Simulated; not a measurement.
## BN: molecular dynamics (part 2 of 2)

Continued. System: BN (24 atoms in the cell). Method: DFT, PBEsol, plane waves, PAW, no spin polarisation; cutoff 420 eV, 4×2×2 k-mesh, Fermi–Dirac smearing of 0.02 eV. The structure derives from an entry of the Crystallography Open Database. The geometry comes from this level: r2scan-rvv10. It belongs to a series of runs on one base structure; here: NVT, Langevin thermostat at 200 K.

Geometry of the input (Å; fractional positions):
```
5.0012  0.0000  0.0000
-3.7509  6.4967  0.0000
0.0000  0.0000  6.5236
B  0.1667  0.2222  0.2500
B  0.3333  0.1111  0.7500
N  0.1667  0.2222  0.7500
N  0.3333  0.1111  0.2500
B  0.1667  0.5556  0.2500
B  0.3333  0.4444  0.7500
N  0.1667  0.5556  0.7500
N  0.3333  0.4444  0.2500
B  0.1667  0.8889  0.2500
B  0.3333  0.7778  0.7500
N  0.1667  0.8889  0.7500
N  0.3333  0.7778  0.2500
B  0.6667  0.2222  0.2500
B  0.8333  0.1111  0.7500
N  0.6667  0.2222  0.7500
N  0.8333  0.1111  0.2500
B  0.6667  0.5556  0.2500
B  0.8333  0.4444  0.7500
N  0.6667  0.5556  0.7500
N  0.8333  0.4444  0.2500
B  0.6667  0.8889  0.2500
B  0.8333  0.7778  0.7500
N  0.6667  0.8889  0.7500
N  0.8333  0.7778  0.2500
```

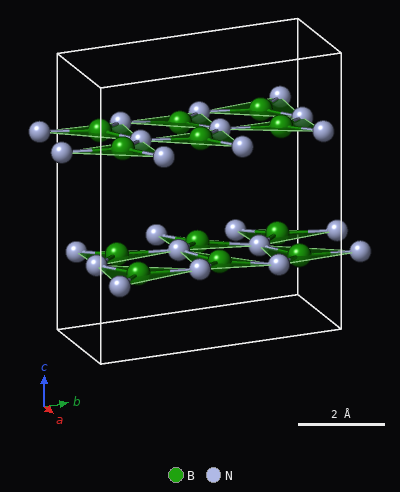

**Figure 1.** The geometry at step 20 of the log (polyhedral view of the cell of the calculation, seen slightly off an axis; polyhedra are completed across the faces of the cell).

```
SCF converged after 8 iterations
Free energy (F): -6404.799538 eV
Harris-Foulkes:  -6404.799538 eV  (|F-HF|=3.25e-9)
Internal energy: -6404.799538 eV  (E = F + TS)
E sigma→0 (E₀):  -6404.799538 eV
Fermi energy:    6.843583 eV
--- Per-component energies (eV) ---
  E_band       = -214.227362
  E_kinetic    = 2195.570652
  E_local      = -4054.970320  (includes V_loc(G=0)·N_el)
  E_nonlocal   = 696.514423
  E_hartree    = 1294.865368
  E_xc         = -1095.438421
  E_vxc        = -1365.163071  (∫ρ·V_xc dr)
  E_paw        = -2387.334545  (= ΣΔE_a)
  E_vpaw       = -275.911352  (= ΣTr[D̂ρ^β])
  E_aug_tail   = 0.001155  (compensation charges beyond the density's cutoff)
  E_ewald      = -3054.521568
  E_core_change = 0.513717  (= ΣΔE_core)
  E_smearing   = -0.000000  (= −TS)
  E_closure    = -0.000000  (closes the sum)
  Σ components = -6404.799538   (vs F -6404.799538, Δ=0.00e0)
--- Forces (eV/Å), atoms counted from 1 ---
  atom   1  B      0.94154436    -0.91863775     0.06521992
  atom   2  B     -0.46629662     0.24182785     0.05233286
  atom   3  N      0.42188502     0.80688785     0.01533465
  atom   4  N     -0.00485701    -0.08086489    -0.36394506
  atom   5  B      0.39335037     0.94681303    -0.09242536
  atom   6  B     -2.58076424    -0.07415819    -0.16268256
  atom   7  N      0.17401874    -0.24565987     0.16461873
  atom   8  N     -0.04398316    -0.07517960    -0.12698442
  atom   9  B     -0.51274855    -0.06407741     0.53360729
  atom  10  B      0.03134876     0.24807355    -0.18140891
  atom  11  N      0.76634187    -0.54944571    -0.07348060
  atom  12  N     -0.59436755     0.70413790     0.30185082
  atom  13  B     -1.41529886     0.24271944    -0.02585414
  atom  14  B      0.07805131    -0.69149437     0.15267178
  atom  15  N     -0.03720558    -0.75051659     0.02790060
  atom  16  N      0.90003116    -0.71177527     0.21490750
  atom  17  B      0.70443711     0.69160668    -0.31264640
  atom  18  B     -0.40754290    -1.21830477     0.17863697
  atom  19  N      1.70125612     0.70143920     0.37540970
  atom  20  N     -0.04324599    -0.47579067     0.49342331
  atom  21  B      0.82045477    -0.54837148    -0.83992381
  atom  22  B     -0.59418346     0.45713689    -0.68101210
  atom  23  N      0.80847158     1.06714714     0.50434213
  atom  24  N     -1.04069674     0.29648880    -0.21985400
  max |Σ_I F_I| component: 3.89e-5 eV/Å
--- MD trajectory: 30 steps, t = 0.0 → 90.0 fs ---
  final state: T = 185.4 K   F+E_penalty+E_count = -6404.79953817 eV   E_kin = 0.575031 eV
```

File md.tsv
```
# step	time_fs	lagrangian_ev	e_kin_ev	conserved_ev	temperature_k	n_scf	instantaneous_pressure_gpa	pulay_correction_pressure_gpa	volume_ang3	basis_selection	selection_volumetric_strain	selection_max_deviatoric_strain	pulay_correction_read	pulay_correction_kernel_widenings	a_ang	b_ang	c_ang	alpha_deg	beta_deg	gamma_deg	quantum_kinetic_energy_ev	gyration_radius_ang	target_temperature_k	e_deformation_potential
0	0.000000	-6.4052820762e3	5.9459599509e-1	nan	191.6667	7	nan	nan	nan	nan	nan	nan	nan	nan	nan	nan	nan	nan	nan	nan	nan	nan	nan	0.0000000000e0
1	3.000000	-6.4051390440e3	4.2625775599e-1	nan	137.4032	8	nan	nan	nan	nan	nan	nan	nan	nan	nan	nan	nan	nan	nan	nan	nan	nan	nan	0.0000000000e0
2	6.000000	-6.4049338851e3	2.2849309492e-1	nan	73.6542	8	nan	nan	nan	nan	nan	nan	nan	nan	nan	nan	nan	nan	nan	nan	nan	nan	nan	0.0000000000e0
3	9.000000	-6.4049476443e3	2.4250778034e-1	nan	78.1718	7	nan	nan	nan	nan	nan	nan	nan	nan	nan	nan	nan	nan	nan	nan	nan	nan	nan	0.0000000000e0
4	12.000000	-6.4050612979e3	3.7289893114e-1	nan	120.2031	8	nan	nan	nan	nan	nan	nan	nan	nan	nan	nan	nan	nan	nan	nan	nan	nan	nan	0.0000000000e0
5	15.000000	-6.4050287508e3	3.3544441513e-1	nan	108.1297	7	nan	nan	nan	nan	nan	nan	nan	nan	nan	nan	nan	nan	nan	nan	nan	nan	nan	0.0000000000e0
6	18.000000	-6.4049301318e3	2.7651223058e-1	nan	89.1331	7	nan	nan	nan	nan	nan	nan	nan	nan	nan	nan	nan	nan	nan	nan	nan	nan	nan	0.0000000000e0
7	21.000000	-6.4049379376e3	2.5946832002e-1	nan	83.6390	7	nan	nan	nan	nan	nan	nan	nan	nan	nan	nan	nan	nan	nan	nan	nan	nan	nan	0.0000000000e0
8	24.000000	-6.4049951011e3	3.5615226135e-1	nan	114.8049	7	nan	nan	nan	nan	nan	nan	nan	nan	nan	nan	nan	nan	nan	nan	nan	nan	nan	0.0000000000e0
9	27.000000	-6.4049533699e3	3.4021200923e-1	nan	109.6666	7	nan	nan	nan	nan	nan	nan	nan	nan	nan	nan	nan	nan	nan	nan	nan	nan	nan	0.0000000000e0
10	30.000000	-6.4048580093e3	3.2357693422e-1	nan	104.3043	8	nan	nan	nan	nan	nan	nan	nan	nan	nan	nan	nan	nan	nan	nan	nan	nan	nan	0.0000000000e0
11	33.000000	-6.4048312397e3	3.2840254173e-1	nan	105.8598	7	nan	nan	nan	nan	nan	nan	nan	nan	nan	nan	nan	nan	nan	nan	nan	nan	nan	0.0000000000e0
12	36.000000	-6.4048586512e3	3.3564584804e-1	nan	108.1947	7	nan	nan	nan	nan	nan	nan	nan	nan	nan	nan	nan	nan	nan	nan	nan	nan	nan	0.0000000000e0
13	39.000000	-6.4048500194e3	3.1308502401e-1	nan	100.9222	7	nan	nan	nan	nan	nan	nan	nan	nan	nan	nan	nan	nan	nan	nan	nan	nan	nan	0.0000000000e0
14	42.000000	-6.4048354924e3	3.3883146418e-1	nan	109.2216	7	nan	nan	nan	nan	nan	nan	nan	nan	nan	nan	nan	nan	nan	nan	nan	nan	nan	0.0000000000e0
15	45.000000	-6.4048316309e3	3.8267365655e-1	nan	123.3540	7	nan	nan	nan	nan	nan	nan	nan	nan	nan	nan	nan	nan	nan	nan	nan	nan	nan	0.0000000000e0
16	48.000000	-6.4048641251e3	4.5952839154e-1	nan	148.1279	7	nan	nan	nan	nan	nan	nan	nan	nan	nan	nan	nan	nan	nan	nan	nan	nan	nan	0.0000000000e0
17	51.000000	-6.4049044744e3	4.9672486157e-1	nan	160.1181	7	nan	nan	nan	nan	nan	nan	nan	nan	nan	nan	nan	nan	nan	nan	nan	nan	nan	0.0000000000e0
18	54.000000	-6.4048874736e3	4.3962313205e-1	nan	141.7115	7	nan	nan	nan	nan	nan	nan	nan	nan	nan	nan	nan	nan	nan	nan	nan	nan	nan	0.0000000000e0
19	57.000000	-6.4048721476e3	3.9117436774e-1	nan	126.0942	7	nan	nan	nan	nan	nan	nan	nan	nan	nan	nan	nan	nan	nan	nan	nan	nan	nan	0.0000000000e0
20	60.000000	-6.4049069772e3	4.1811319756e-1	nan	134.7778	8	nan	nan	nan	nan	nan	nan	nan	nan	nan	nan	nan	nan	nan	nan	nan	nan	nan	0.0000000000e0
21	63.000000	-6.4049094550e3	4.6419940943e-1	nan	149.6336	7	nan	nan	nan	nan	nan	nan	nan	nan	nan	nan	nan	nan	nan	nan	nan	nan	nan	0.0000000000e0
22	66.000000	-6.4048549860e3	4.2455990309e-1	nan	136.8559	7	nan	nan	nan	nan	nan	nan	nan	nan	nan	nan	nan	nan	nan	nan	nan	nan	nan	0.0000000000e0
23	69.000000	-6.4048370014e3	3.8968439670e-1	nan	125.6139	7	nan	nan	nan	nan	nan	nan	nan	nan	nan	nan	nan	nan	nan	nan	nan	nan	nan	0.0000000000e0
24	72.000000	-6.4048884700e3	4.6329126964e-1	nan	149.3409	7	nan	nan	nan	nan	nan	nan	nan	nan	nan	nan	nan	nan	nan	nan	nan	nan	nan	0.0000000000e0
25	75.000000	-6.4049146133e3	5.6296106452e-1	nan	181.4692	7	nan	nan	nan	nan	nan	nan	nan	nan	nan	nan	nan	nan	nan	nan	nan	nan	nan	0.0000000000e0
26	78.000000	-6.4048406711e3	5.2657026138e-1	nan	169.7387	7	nan	nan	nan	nan	nan	nan	nan	nan	nan	nan	nan	nan	nan	nan	nan	nan	nan	0.0000000000e0
27	81.000000	-6.4047400299e3	4.4884313086e-1	nan	144.6836	7	nan	nan	nan	nan	nan	nan	nan	nan	nan	nan	nan	nan	nan	nan	nan	nan	nan	0.0000000000e0
28	84.000000	-6.4047224411e3	4.4115725606e-1	nan	142.2060	7	nan	nan	nan	nan	nan	nan	nan	nan	nan	nan	nan	nan	nan	nan	nan	nan	nan	0.0000000000e0
29	87.000000	-6.4047771065e3	5.2572320893e-1	nan	169.4657	7	nan	nan	nan	nan	nan	nan	nan	nan	nan	nan	nan	nan	nan	nan	nan	nan	nan	0.0000000000e0
30	90.000000	-6.4047995382e3	5.7503132090e-1	nan	185.3600	8	nan	nan	nan	nan	nan	nan	nan	nan	nan	nan	nan	nan	nan	nan	nan	nan	nan	0.0000000000e0
```

Trajectory as extended XYZ (Å, eV, eV/Å), 4 of the 31 frames kept, from step=0 to step=30
```
24
Lattice="5.0012 0.0000 0.0000 -3.7509 6.4967 0.0000 0.0000 0.0000 6.5236" Properties=species:S:1:pos:R:3:forces:R:3 step=0 time_fs=0.0 energy=-6405.28208 temperature=191.7
B     0.0000    1.4437    1.6309    0.0040   0.0017   0.0000
B     1.2503    0.7219    4.8927   -0.0040  -0.0017   0.0000
N     0.0000    1.4437    4.8927    0.0037   0.0015   0.0000
N     1.2503    0.7219    1.6309   -0.0037  -0.0015   0.0000
B    -1.2503    3.6093    1.6309    0.0040   0.0017   0.0000
B     0.0000    2.8874    4.8927   -0.0040  -0.0017   0.0000
N    -1.2503    3.6093    4.8927    0.0037   0.0015   0.0000
N     0.0000    2.8874    1.6309   -0.0037  -0.0015   0.0000
B    -2.5006    5.7748    1.6309    0.0040   0.0017   0.0000
B    -1.2503    5.0530    4.8927   -0.0040  -0.0017   0.0000
N    -2.5006    5.7748    4.8927    0.0037   0.0015   0.0000
N    -1.2503    5.0530    1.6309   -0.0037  -0.0015   0.0000
B     2.5006    1.4437    1.6309    0.0040   0.0017   0.0000
B     3.7509    0.7219    4.8927   -0.0040  -0.0017   0.0000
N     2.5006    1.4437    4.8927    0.0037   0.0015   0.0000
N     3.7509    0.7219    1.6309   -0.0037  -0.0015   0.0000
B     1.2503    3.6093    1.6309    0.0040   0.0017   0.0000
B     2.5006    2.8874    4.8927   -0.0040  -0.0017   0.0000
N     1.2503    3.6093    4.8927    0.0037   0.0015   0.0000
N     2.5006    2.8874    1.6309   -0.0037  -0.0015   0.0000
B     0.0000    5.7748    1.6309    0.0040   0.0017   0.0000
B     1.2503    5.0530    4.8927   -0.0040  -0.0017   0.0000
N     0.0000    5.7748    4.8927    0.0037   0.0015   0.0000
N     1.2503    5.0530    1.6309   -0.0037  -0.0015   0.0000
24
Lattice="5.0012 0.0000 0.0000 -3.7509 6.4967 0.0000 0.0000 0.0000 6.5236" Properties=species:S:1:pos:R:3:forces:R:3 step=10 time_fs=30.0 energy=-6404.85801 temperature=104.3
B    -0.0295    1.4111    1.6242    0.4579   0.3305   0.3355
B     1.2591    0.7482    4.8463    0.8089  -0.8723   0.0287
N     0.0414    1.4574    4.9346   -1.2610  -0.5075  -0.1684
N     1.2392    0.7133    1.6253   -0.1869  -0.1326  -0.3970
B    -1.2797    3.5830    1.7016   -0.4322   0.6501   0.2425
B     0.0591    2.8781    4.9115    0.3676   1.0383  -0.1939
N    -1.1890    3.5966    4.8763   -0.4627   0.1622   0.0251
N    -0.0389    2.8613    1.7047    0.2883   0.3273  -0.2182
B    -2.4942    5.7654    1.5330   -1.0874   0.3494   1.0169
B    -1.2439    5.0323    4.8602    0.2166   1.1262  -0.0674
N    -2.4875    5.7987    4.7730    0.0863  -0.6628   0.5780
N    -1.2672    5.0602    1.6490    0.2207  -1.6521  -0.3502
B     2.4846    1.4481    1.6940   -0.1310  -1.1917  -0.1571
B     3.7777    0.7165    4.9016   -0.5538   1.0929   0.0354
N     2.5046    1.4551    4.8507    1.3887  -0.4922   0.0281
N     3.7321    0.6942    1.6046   -0.2589   0.5803   0.1119
B     1.2047    3.6179    1.6966    0.2567  -0.8755  -0.0117
B     2.5598    2.8794    4.8392   -0.4953   0.6658   0.2403
N     1.3156    3.6286    4.8641   -0.7513  -0.4217   0.1566
N     2.4565    2.8618    1.8087    0.3487   1.5005  -0.6479
B    -0.0003    5.7493    1.6012   -1.3648   0.9561  -0.1014
B     1.2615    5.0739    4.8782    0.3880  -0.0679  -0.2547
N     0.0027    5.7945    4.9338    0.2168  -1.0778  -0.2324
N     1.2113    5.0542    1.5660    1.9400  -0.8255   0.0013
24
Lattice="5.0012 0.0000 0.0000 -3.7509 6.4967 0.0000 0.0000 0.0000 6.5236" Properties=species:S:1:pos:R:3:forces:R:3 step=20 time_fs=60.0 energy=-6404.90698 temperature=134.8
B    -0.0415    1.4264    1.7274    0.5510   0.6194  -0.3947
B     1.3193    0.7394    4.8944    0.2723   0.2590  -0.2933
N     0.0928    1.4886    4.8586   -1.0419  -0.6523   0.1055
N     1.2031    0.6862    1.6857    0.3844   1.3111   0.1816
B    -1.2709    3.5947    1.7471   -0.3683   1.0727  -0.7350
B     0.0160    2.9153    4.7950    1.2920   0.0226   0.4230
N    -1.2126    3.6288    4.8164   -0.3727   0.4025  -0.0568
N    -0.0242    2.8931    1.7765   -0.0450  -0.9995  -0.1182
B    -2.5483    5.7622    1.6694   -0.7501  -0.4961  -0.9009
B    -1.1784    5.0820    4.8408    0.3245   0.2030   0.1680
N    -2.4270    5.8028    4.9104   -0.1786  -0.6744  -0.2243
N    -1.3016    5.0726    1.6055    0.3743  -1.5610   0.4872
B     2.4713    1.4209    1.6796   -0.4599   0.3843   0.1136
B     3.8455    0.7662    4.8815   -0.3209  -0.5228  -0.4357
N     2.5681    1.4578    4.8373    0.3812  -0.1300   0.3703
N     3.7253    0.7195    1.6028   -0.4485  -0.2696   0.1670
B     1.2192    3.6108    1.6897    0.1290  -0.5209  -0.0006
B     2.5350    2.8894    4.8322    0.2034   0.4850  -0.0628
N     1.2869    3.6100    4.8240    0.1644   0.5742  -0.0802
N     2.4804    2.8803    1.7311   -0.4717  -0.3020  -0.0181
B    -0.0427    5.7680    1.5560   -0.4876   0.2617   0.3882
B     1.3230    5.0526    4.8471    0.1810   0.5151   0.1815
N     0.0994    5.8126    4.8309   -0.9741  -0.4851   0.2135
N     1.1741    5.0321    1.5573    1.6617   0.5031   0.5211
24
Lattice="5.0012 0.0000 0.0000 -3.7509 6.4967 0.0000 0.0000 0.0000 6.5236" Properties=species:S:1:pos:R:3:forces:R:3 step=30 time_fs=90.0 energy=-6404.79954 temperature=185.4
B    -0.0912    1.4684    1.6848    0.9415  -0.9186   0.0652
B     1.3432    0.7567    4.8479   -0.4663   0.2418   0.0523
N     0.0758    1.4499    4.8280    0.4219   0.8069   0.0153
N     1.1823    0.7390    1.6987   -0.0049  -0.0809  -0.3639
B    -1.3376    3.5896    1.6378    0.3933   0.9468  -0.0924
B     0.1390    2.8969    4.8311   -2.5808  -0.0742  -0.1627
N    -1.1446    3.6470    4.8297    0.1740  -0.2457   0.1646
N    -0.0837    2.8942    1.7024   -0.0440  -0.0752  -0.1270
B    -2.5270    5.7832    1.6534   -0.5127  -0.0641   0.5336
B    -1.1989    5.0791    4.8725    0.0313   0.2481  -0.1814
N    -2.4552    5.8170    4.9267    0.7663  -0.5494  -0.0735
N    -1.2822    5.0352    1.6345   -0.5944   0.7041   0.3019
B     2.4448    1.4574    1.6345   -1.4153   0.2427  -0.0259
B     3.8075    0.7724    4.8059    0.0781  -0.6915   0.1527
N     2.5765    1.5246    4.8036   -0.0372  -0.7505   0.0279
N     3.6646    0.7443    1.6744    0.9000  -0.7118   0.2149
B     1.1604    3.6078    1.6934    0.7044   0.6916  -0.3126
B     2.6017    2.9772    4.8079   -0.4075  -1.2183   0.1786
N     1.3165    3.6457    4.8137    1.7013   0.7014   0.3754
N     2.4152    2.9011    1.5506   -0.0432  -0.4758   0.4934
B    -0.0604    5.7905    1.7625    0.8205  -0.5484  -0.8399
B     1.3037    5.0873    4.8975   -0.5942   0.4571  -0.6810
N     0.0346    5.7967    4.8011    0.8085   1.0671   0.5043
N     1.2218    5.0578    1.7562   -1.0407   0.2965  -0.2199
```

Results in brief

| quantity | value |
| --- | --- |
| outcome | finished |
| mean temperature over the second half | 149 K |
| trajectory | 30 steps, 90 fs |
| ensemble | nvt_langevin |
| temperature in the input | 200 K |
| time step | 3.0 fs |
| space group of the start (tolerance 0.01 Å) | P6₃/mmc (194) |
| electrons treated | 96 |
| potential energy (free energy of the electrons) (last step) | −6404.7995 eV |
| Fermi energy (last step) | 6.844 eV |
| largest force (length of the vector) (last step) | 2.587 eV/Å |
| hardware | 4 threads of Arm Neoverse N1, 98 GiB of memory available, shared host |
| wall time | 2.5 min (CPU time 9.5 min) |
| peak memory | 0.69 GiB |

The k-point mesh may be coarse for a cell of this size, so the results may not be converged. So short a trajectory is not equilibrated. The logged temperature at the start can lie below the typed one, since it is counted over all degrees of freedom.
